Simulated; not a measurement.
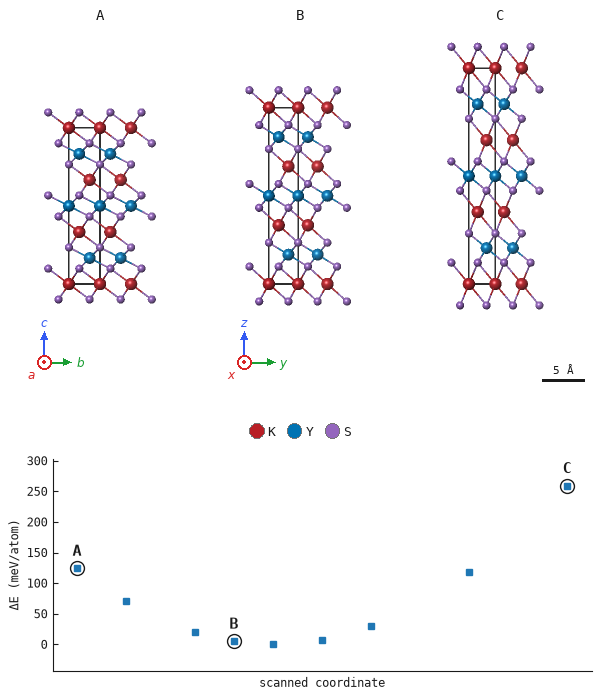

A scan of solid KYS2 (R-3m) along one coordinate. x, y and z are the Cartesian axes of the input. A ball-and-stick model of the conventional cell (3 times the calculation's cell), repeated 2 × 2 × 1 with one cell outlined, seen along the a axis. Lengths and directions refer to the drawn axes.

All numbers below come from an electronic-structure code, DFT PBEsol, scalar-relativistic, plane waves, PAW. Settings: plane-wave cutoff 420 eV; k-point mesh 9 × 9 × 9; occupations gaussian; smearing width 0.05 eV; no spin polarisation. Energies (free energies at the smearing named) are counted from the cell as listed in its source, which wasn't relaxed.

Q: What is being scanned?

A: The ratio of the cell's length along z to its lengths across, counted as 1 for the reference, is changed at fixed volume (a c/a path), with the atoms kept at their fractional coordinates. In the frames the relative ratio is 0.80 (A), 0.96 (B), 1.30 (C). Of the computed points the lowest is at the relative ratio 1.00, 0.0 meV/atom. The end points stand at 124.5 meV/atom (0.80) and 259.5 meV/atom (1.30). The unrelaxed reference is under a pressure of −1.1 GPa. The distortion keeps the space group R-3m. At the relative ratio 1.30 the cell of the drawing goes a 4.022 → 3.685 Å, b 4.022 → 3.685 Å, c 21.884 → 26.067 Å.

Run times: 9 of the runs behind this (PBEsol single point; inputs of 4 atoms) took 4.5 to 5.8 s of wall time each (median 4.8 s), on one thread (processor not recorded). Launch command: `dft run input.yaml --threads 1 --pin off --max-ram 1228MiB --backend cpu --events-out ev --progress --plain --runs-dir out`. The program was a development build.
